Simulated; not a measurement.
## Single-point calculation of WS$_{2}$

- system: WS$_{2}$ (3 atoms in the cell)
- method: DFT, PBEsol, plane waves, PAW, PAW set soft_1, no spin polarisation

The structure derives from an entry of the Crystallography Open Database. Some settings of this run were made unusual or wrong on purpose.

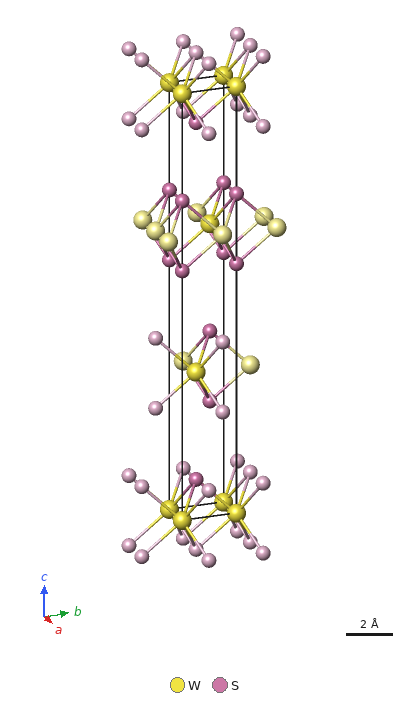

**Figure 1.** The input geometry (ball-and-stick view of the cell 3 times as large as that of the calculation, set on its symmetry axes, seen slightly off an axis; neighbours outside the cell are drawn fainter). Near neighbours in the crystal (not all of them lie inside the picture): W has 6 S at 2.40 Å; S has 3 W at 2.40 Å.

Input file
```yaml
crystal:
  lattice:
    - [1.5738881157, 0.9086847272, 6.3693007791]
    - [-1.5738881157, 0.9086847272, 6.3693007791]
    - [0.0, -1.8173694545, 6.3693007791]
  atoms:
    - { symbol: W, position: [0.9993284076, 0.9993284076, 0.9993284076] }
    - { symbol: S, position: [0.7479788991, 0.7479788991, 0.7479788991] }
    - { symbol: S, position: [0.5839926933, 0.5839926933, 0.5839926933] }
basis:
  ecutwfc: 420
kpoints:
  mp_grid: { grid: [12, 12, 12] }
hamiltonian:
  xc: pbesol
  pseudopotentials: { kind: paw, paw: { folder: soft_1 } }
scf:
  occupations: { method: gaussian, width: 0.05 }
  mixing: { algorithm: anderson, beta: 0.001, ndim: 1 }
  max_iter: 60
output:
  forces: true
  eigenvalues: true
  stress: true
```

Hardware: 1 thread of Intel Xeon @ 2.50GHz (Skylake/Cascade Lake), 32 GiB of memory available, shared host.

Command:
```bash
dft run input.yaml --threads 1 --pin off --max-ram 2048MiB --backend cpu --events-out ev --progress --plain --runs-dir out
```

Output
```
Warning: [file] the record states the generating functional pbe (its physics header spells it `PBE`), which answers neither for hamiltonian.xc's functional nor for the pbesol family's — results may be inconsistent (PPs are generated against a specific XC)
Warning: [file] the record states the generating functional pbe (its physics header spells it `PBE`), which answers neither for hamiltonian.xc's functional nor for the pbesol family's — results may be inconsistent (PPs are generated against a specific XC)
basis.fft_grid_basis auto: the FFT boxes are laid along the combinations [[1, 0, -1], [0, 1, -1], [0, 0, 1]] of the cell's own vectors, 3.148, 3.148 and 6.624 Å long. The dense box has 24×24×45 points. Along the cell's own vectors, as sized, it would have 45×45×45, 3.52 times as many. Of the 6 symmetry operations that the crystal satisfies within crystal.symmetry.tolerance (time reversal apart; of a slab, those that keep its plane) the dense box along the cell's own vectors carries 6, and the one as laid loses 4 of those. basis.fft_grid_basis: typed keeps the cell's own vectors: state it where this run's energies or levels are differenced outside the engine with another run's, or held beside a run that keeps those vectors.
Engine: dft, x86_64-unknown-linux-gnu
Pseudopotentials: kind: paw
Pseudopotential: W, paw, valence charge 14, recommended cutoff 420 eV (normal), [file]
Pseudopotential: S, paw, valence charge 6, recommended cutoff 420 eV (normal), [file]
Functional definition: PBEsol
  exchange = pbesol_x
  correlation = pbesol_c
Crystal: 3 atoms, lattice volume = 54.655 Å³
Basis set: ecut = 420 eV, 1047 PW (Γ), FFT grids on a1−a3, a2−a3, a3, exchange–correlation on 48×48×90 points (8 copies of the dense FFT grid, shifted against one another)
Bands: 17, of which v1, the nominal top of the filled ones, is band 13 counted from 1 (12 counted from 0)
Symmetry: 6 space group operations
Space group: R3m (ITA 160), of the structure as read, at distance tolerance 3.8e-5 Å
k-points: 189 of 1728 (time reversal used)
Non-local potential: W, projectors of the file, l = 0: 3, l = 1: 2, l = 2: 2, l = 3: 1
Non-local potential: S, projectors of the file, l = 0: 2, l = 1: 2, l = 2: 1
PAW form: soft (Blöchl's): semilocal exchange-correlation on the pseudo side does not see the compensation charge
PAW frozen core: W, regenerated for the run's functional, and the local potential with it (the file was generated under x = pbe(κ = 0.804, μ = 0.2195149727645171), c = pbe(β = 0.06672455060314922))
PAW frozen core: S, regenerated for the run's functional, and the local potential with it (the file was generated under x = pbe(κ = 0.804, μ = 0.2195149727645171), c = pbe(β = 0.06672455060314922))
PAW one-centre angular grid: W, 590 points (default); XC on 64 Gauss nodes
PAW one-centre angular grid: S, 110 points (default); XC on 64 Gauss nodes
Initial density: superposition of atomic densities (chi_scale 0.1, normalization cell, long waves kept (reshape's long-wave potential 0.04 eV rms))
Initial wavefunctions: pseudopotential atomic-orbital guess
Functional: x = pbesol(κ = 0.804, μ = 0.12345679012345678), c = pbesol(β = 0.046)
SCF iter   1: F=—  HF=-12030.569177 eV  |F-HF|=—  |Δ(HF+E_count)|=         —  Δρ=4.03e-2  dr2=1.63e0  ethr=3.10e-3  ⟨swp⟩=6.3  Hψ=19907  notcnv=0
preconditioner: auto → Resta (q_TF=auto, 2.411 Å⁻¹)  ε∞=6.6  [insulator: Δε(μ)=1.000 eV  Ē_g=8.975 eV  σ=0.050 eV  W_gap=1.00  n_scr=16 (ndim 1)  ℏωp=21.3 eV  f_vac=0.007  D(μ)=0.00/eV (n_scr^D=0)  ε∞_Penn≈6.6]
SCF iter   2: F=—  HF=-12030.568827 eV  |F-HF|=—  |Δ(HF+E_count)|=   3.50e-4  Δρ=4.06e-2  dr2=1.69e0  ethr=3.10e-3  ⟨swp⟩=1.0  Hψ=4725  notcnv=0
SCF iter   3: F=—  HF=-12030.567787 eV  |F-HF|=—  |Δ(HF+E_count)|=   1.04e-3  Δρ=4.06e-2  dr2=1.69e0  ethr=3.10e-3  ⟨swp⟩=1.0  Hψ=3213  notcnv=0
SCF iter   4: F=—  HF=-12030.566814 eV  |F-HF|=—  |Δ(HF+E_count)|=   9.73e-4  Δρ=4.06e-2  dr2=1.69e0  ethr=3.10e-3  ⟨swp⟩=1.0  Hψ=3213  notcnv=0
SCF iter   5: F=—  HF=-12030.565881 eV  |F-HF|=—  |Δ(HF+E_count)|=   9.33e-4  Δρ=4.05e-2  dr2=1.68e0  ethr=3.10e-3  ⟨swp⟩=1.0  Hψ=3213  notcnv=0
SCF iter   6: F=—  HF=-12030.564984 eV  |F-HF|=—  |Δ(HF+E_count)|=   8.97e-4  Δρ=4.05e-2  dr2=1.68e0  ethr=3.10e-3  ⟨swp⟩=1.0  Hψ=3213  notcnv=0
SCF iter   7: F=—  HF=-12030.564096 eV  |F-HF|=—  |Δ(HF+E_count)|=   8.88e-4  Δρ=4.04e-2  dr2=1.68e0  ethr=3.10e-3  ⟨swp⟩=1.0  Hψ=3215  notcnv=0
SCF iter   8: F=—  HF=-12030.563195 eV  |F-HF|=—  |Δ(HF+E_count)|=   9.01e-4  Δρ=4.04e-2  dr2=1.67e0  ethr=3.10e-3  ⟨swp⟩=1.0  Hψ=3217  notcnv=0
SCF iter   9: F=—  HF=-12030.562258 eV  |F-HF|=—  |Δ(HF+E_count)|=   9.38e-4  Δρ=4.04e-2  dr2=1.67e0  ethr=3.10e-3  ⟨swp⟩=1.0  Hψ=3221  notcnv=0
SCF iter  10: F=—  HF=-12030.561316 eV  |F-HF|=—  |Δ(HF+E_count)|=   9.42e-4  Δρ=4.04e-2  dr2=1.67e0  ethr=3.10e-3  ⟨swp⟩=1.0  Hψ=3219  notcnv=0
SCF iter  11: F=—  HF=-12030.560396 eV  |F-HF|=—  |Δ(HF+E_count)|=   9.20e-4  Δρ=4.03e-2  dr2=1.66e0  ethr=3.10e-3  ⟨swp⟩=1.0  Hψ=3218  notcnv=0
SCF iter  12: F=—  HF=-12030.559385 eV  |F-HF|=—  |Δ(HF+E_count)|=   1.01e-3  Δρ=4.03e-2  dr2=1.66e0  ethr=3.10e-3  ⟨swp⟩=1.0  Hψ=3223  notcnv=0
SCF iter  13: F=—  HF=-12030.558533 eV  |F-HF|=—  |Δ(HF+E_count)|=   8.52e-4  Δρ=4.02e-2  dr2=1.66e0  ethr=3.10e-3  ⟨swp⟩=1.0  Hψ=3214  notcnv=0
SCF iter  14: F=—  HF=-12030.557525 eV  |F-HF|=—  |Δ(HF+E_count)|=   1.01e-3  Δρ=4.02e-2  dr2=1.65e0  ethr=3.10e-3  ⟨swp⟩=1.0  Hψ=3221  notcnv=0
SCF iter  15: F=—  HF=-12030.556618 eV  |F-HF|=—  |Δ(HF+E_count)|=   9.07e-4  Δρ=4.02e-2  dr2=1.65e0  ethr=3.10e-3  ⟨swp⟩=1.0  Hψ=3216  notcnv=0
SCF iter  16: F=—  HF=-12030.555747 eV  |F-HF|=—  |Δ(HF+E_count)|=   8.71e-4  Δρ=4.01e-2  dr2=1.65e0  ethr=3.10e-3  ⟨swp⟩=1.0  Hψ=3214  notcnv=0
SCF iter  17: F=—  HF=-12030.554825 eV  |F-HF|=—  |Δ(HF+E_count)|=   9.21e-4  Δρ=4.01e-2  dr2=1.64e0  ethr=3.10e-3  ⟨swp⟩=1.0  Hψ=3218  notcnv=0
SCF iter  18: F=—  HF=-12030.553855 eV  |F-HF|=—  |Δ(HF+E_count)|=   9.70e-4  Δρ=4.01e-2  dr2=1.64e0  ethr=3.10e-3  ⟨swp⟩=1.0  Hψ=3219  notcnv=0
SCF iter  19: F=—  HF=-12030.552915 eV  |F-HF|=—  |Δ(HF+E_count)|=   9.40e-4  Δρ=4.00e-2  dr2=1.64e0  ethr=3.10e-3  ⟨swp⟩=1.0  Hψ=3217  notcnv=0
SCF iter  20: F=—  HF=-12030.552051 eV  |F-HF|=—  |Δ(HF+E_count)|=   8.63e-4  Δρ=4.00e-2  dr2=1.63e0  ethr=3.10e-3  ⟨swp⟩=1.0  Hψ=3213  notcnv=0
SCF iter  21: F=—  HF=-12030.551160 eV  |F-HF|=—  |Δ(HF+E_count)|=   8.91e-4  Δρ=3.99e-2  dr2=1.63e0  ethr=3.10e-3  ⟨swp⟩=1.0  Hψ=3215  notcnv=0
SCF iter  22: F=—  HF=-12030.550225 eV  |F-HF|=—  |Δ(HF+E_count)|=   9.36e-4  Δρ=3.99e-2  dr2=1.63e0  ethr=3.10e-3  ⟨swp⟩=1.0  Hψ=3217  notcnv=0
SCF iter  23: F=—  HF=-12030.549321 eV  |F-HF|=—  |Δ(HF+E_count)|=   9.04e-4  Δρ=3.99e-2  dr2=1.62e0  ethr=3.10e-3  ⟨swp⟩=1.0  Hψ=3215  notcnv=0
SCF iter  24: F=—  HF=-12030.548415 eV  |F-HF|=—  |Δ(HF+E_count)|=   9.06e-4  Δρ=3.98e-2  dr2=1.62e0  ethr=3.10e-3  ⟨swp⟩=1.0  Hψ=3215  notcnv=0
SCF iter  25: F=—  HF=-12030.547555 eV  |F-HF|=—  |Δ(HF+E_count)|=   8.60e-4  Δρ=3.98e-2  dr2=1.62e0  ethr=3.10e-3  ⟨swp⟩=1.0  Hψ=3213  notcnv=0
SCF iter  26: F=—  HF=-12030.546668 eV  |F-HF|=—  |Δ(HF+E_count)|=   8.87e-4  Δρ=3.98e-2  dr2=1.61e0  ethr=3.10e-3  ⟨swp⟩=1.0  Hψ=3215  notcnv=0
SCF iter  27: F=—  HF=-12030.545797 eV  |F-HF|=—  |Δ(HF+E_count)|=   8.71e-4  Δρ=3.97e-2  dr2=1.61e0  ethr=3.10e-3  ⟨swp⟩=1.0  Hψ=3214  notcnv=0
SCF iter  28: F=—  HF=-12030.544930 eV  |F-HF|=—  |Δ(HF+E_count)|=   8.68e-4  Δρ=3.97e-2  dr2=1.61e0  ethr=3.10e-3  ⟨swp⟩=1.0  Hψ=3215  notcnv=0
SCF iter  29: F=—  HF=-12030.544088 eV  |F-HF|=—  |Δ(HF+E_count)|=   8.42e-4  Δρ=3.96e-2  dr2=1.60e0  ethr=3.10e-3  ⟨swp⟩=1.0  Hψ=3213  notcnv=0
SCF iter  30: F=—  HF=-12030.543181 eV  |F-HF|=—  |Δ(HF+E_count)|=   9.07e-4  Δρ=3.96e-2  dr2=1.60e0  ethr=3.10e-3  ⟨swp⟩=1.0  Hψ=3217  notcnv=0
SCF iter  31: F=—  HF=-12030.542326 eV  |F-HF|=—  |Δ(HF+E_count)|=   8.55e-4  Δρ=3.96e-2  dr2=1.60e0  ethr=3.10e-3  ⟨swp⟩=1.0  Hψ=3215  notcnv=0
SCF iter  32: F=—  HF=-12030.540807 eV  |F-HF|=—  |Δ(HF+E_count)|=   1.52e-3  Δρ=3.95e-2  dr2=1.59e0  ethr=3.85e-6  ⟨swp⟩=2.4  Hψ=12518  notcnv=0
Mixer restart at iter 32: flushing history
iteration 32: the SCF's residuals had fallen too slowly under its mixing. It goes on by minimising its free energy, and can end on another state than longer mixing would; under `scf.algorithm: density_mixing` no SCF does so, but by `scf.convergence.dm_fallback`
SCF iter  33: F=—  HF=-12030.409683 eV  |F-HF|=—  |Δ(HF+E_count)|=   1.31e-1  Δρ=2.61e-2  dr2=9.65e-1  ethr=3.85e-6  ⟨swp⟩=4.3  Hψ=38907  notcnv=0
SCF iter  34: F=—  HF=-12030.106995 eV  |F-HF|=—  |Δ(HF+E_count)|=   3.03e-1  Δρ=8.23e-3  dr2=7.45e-2  ethr=3.85e-6  ⟨swp⟩=4.5  Hψ=25473  notcnv=0
SCF iter  35: F=—  HF=-12030.092926 eV  |F-HF|=—  |Δ(HF+E_count)|=   1.41e-2  Δρ=1.42e-3  dr2=3.89e-3  ethr=3.85e-6  ⟨swp⟩=4.2  Hψ=22762  notcnv=0
SCF iter  36: F=—  HF=-12030.091859 eV  |F-HF|=—  |Δ(HF+E_count)|=   1.07e-3  Δρ=5.38e-4  dr2=2.33e-4  ethr=3.85e-6  ⟨swp⟩=4.1  Hψ=19662  notcnv=0
SCF iter  37: F=—  HF=-12030.091794 eV  |F-HF|=—  |Δ(HF+E_count)|=   6.52e-5  Δρ=2.40e-5  dr2=6.86e-7  ethr=8.96e-7  ⟨swp⟩=3.0  Hψ=13658  notcnv=0
SCF iter  38: F=—  HF=-12030.091794 eV  |F-HF|=—  |Δ(HF+E_count)|=   1.31e-7  Δρ=1.17e-5  dr2=1.71e-7  ethr=2.64e-9  ⟨swp⟩=1.2  Hψ=9556  notcnv=0
SCF iter  39: F=—  HF=-12030.091793 eV  |F-HF|=—  |Δ(HF+E_count)|=   4.88e-8  Δρ=5.96e-6  dr2=3.53e-8  ethr=3.85e-10  ⟨swp⟩=3.2  Hψ=13397  notcnv=0
SCF iter  40: F=-12030.091793 eV  HF=-12030.091793 eV  |F-HF|=1.26e-9  |Δ(HF+E_count)|=   7.56e-9  Δρ=1.03e-6  dr2=1.48e-9  ethr=1.36e-10  ⟨swp⟩=3.1  Hψ=11776  notcnv=0
SCF iter  41: F=-12030.091793 eV  HF=-12030.091793 eV  |F-HF|=1.26e-9  |Δ(HF+E_count)|=    0.00e0  Δρ=1.03e-6  dr2=1.49e-9  ethr=5.68e-12  ⟨swp⟩=1.6  Hψ=12033  notcnv=0
SCF 1 converged in 41 iterations: F = -12030.091793 eV  dr2 = 1.49e-9
  greatest PAW one-centre occupation: 0.999 electrons in one spin orbital (limit 2), on the W atom at site 0 (counted from 0), in its partial waves of l = 0
```

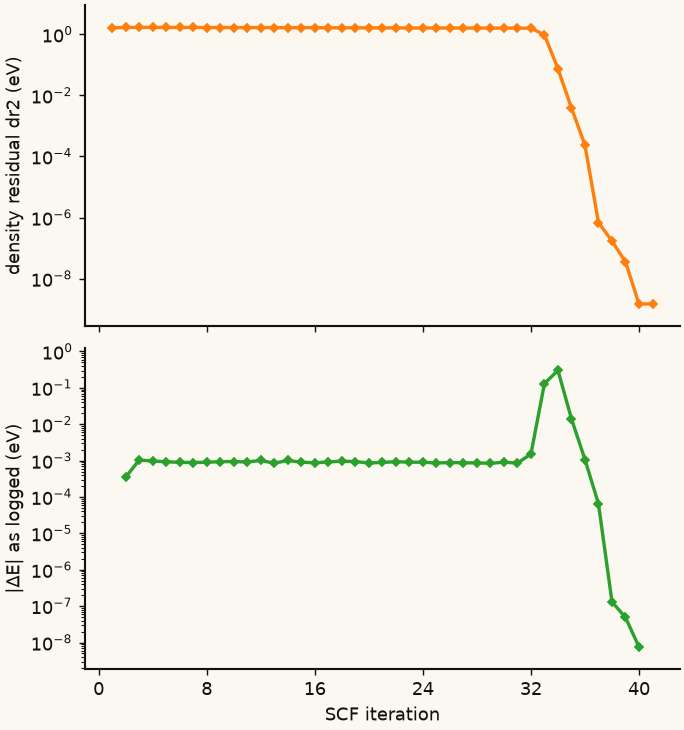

**Figure 2.** Convergence of the self-consistent field: density residual dr2 and size of the energy change against the SCF iteration. The residual lingers near 1.5 from about step 1 to 33 before it falls again.

```
SCF converged after 41 iterations
Free energy (F): -12030.091793 eV
Harris-Foulkes:  -12030.091793 eV  (|F-HF|=1.26e-9)
Internal energy: -12030.091793 eV  (E = F + TS)
E sigma→0 (E₀):  -12030.091793 eV
Fermi energy:    11.578331 eV
--- Per-component energies (eV) ---
  E_band       = -201.896389
  E_kinetic    = 634.951998
  E_local      = -1856.502273  (includes V_loc(G=0)·N_el)
  E_nonlocal   = 46.853521
  E_hartree    = 776.942158
  E_xc         = -442.852160
  E_vxc        = -397.533644  (∫ρ·V_xc dr)
  E_paw        = -9635.708770  (= ΣΔE_a)
  E_vpaw       = -183.551487  (= ΣTr[D̂ρ^β])
  E_aug_tail   = 0.000155  (compensation charges beyond the density's cutoff)
  E_ewald      = -1554.122180
  E_core_change = 0.345757  (= ΣΔE_core)
  E_smearing   = -0.000000  (= −TS)
  E_closure    = 0.000000  (closes the sum)
  Σ components = -12030.091793   (vs F -12030.091793, Δ=0.00e0)
--- Forces (eV/Å), atoms counted from 1 ---
  atom   1  W      0.00000000    -0.00000000     0.00015877
  atom   2  S      0.00000000     0.00000000    -0.00053154
  atom   3  S      0.00000000    -0.00000000     0.00037225
  max |Σ_I F_I| component: 5.24e-7 eV/Å
--- Stress (GPa, compression-positive) ---
       -0.021678       0.000000       0.000000
        0.000000      -0.021678      -0.000000
       -0.000000      -0.000000       0.013990
  P = ⅓ Tr σ = -0.0098 GPa (-0.098 kbar)
--- Band table (eV; the first three rows and the last of 189) ---
  k-point 0: bands = ["-63.3914", "-27.6767", "-27.4797", "-27.4797", "-4.5029", "-2.5843", "3.5605", "7.6192", "7.6192", "8.8863", "8.8863", "9.3371", "9.8793", "13.4187", "13.4187", "13.6772", "13.6772"]
  k-point 1: bands = ["-63.3900", "-27.6720", "-27.5059", "-27.4858", "-4.3810", "-2.5465", "3.7087", "7.3121", "7.7394", "8.3392", "8.6954", "9.5799", "9.9250", "13.2772", "13.3688", "13.5620", "13.6482"]
  k-point 2: bands = ["-63.3864", "-27.6590", "-27.5767", "-27.5022", "-4.0331", "-2.4386", "4.1115", "6.6021", "7.5302", "8.0716", "8.2531", "9.5174", "9.8677", "12.6521", "13.3425", "13.5139", "14.1329"]
  k-point 188: bands = ["-63.3914", "-27.6767", "-27.4797", "-27.4797", "-4.3536", "-2.8799", "4.3506", "7.4117", "7.6095", "7.6095", "8.9069", "8.9069", "11.0065", "13.4804", "13.4804", "13.5856", "13.5856"]
```

Outcome

```csv
quantity,value
outcome,converged
space group (tolerance 0.01 Å),R3m (160)
electrons treated,26
free energy,−12030.0918 eV
Fermi energy,11.578 eV
gap on the k-point mesh,1.15 eV
pressure,−0.01 GPa
largest force (length of the vector),0.001 eV/Å
wall time,1.8 min
peak memory,0.72 GiB
```

Remarks

The input was spoiled on purpose: mixing far too weak (`scf.mixing`). It hardly changed the energy here: the run converged to that of the sound run within 1 meV per atom. Warnings of the run: the PAW datasets were made with another functional.
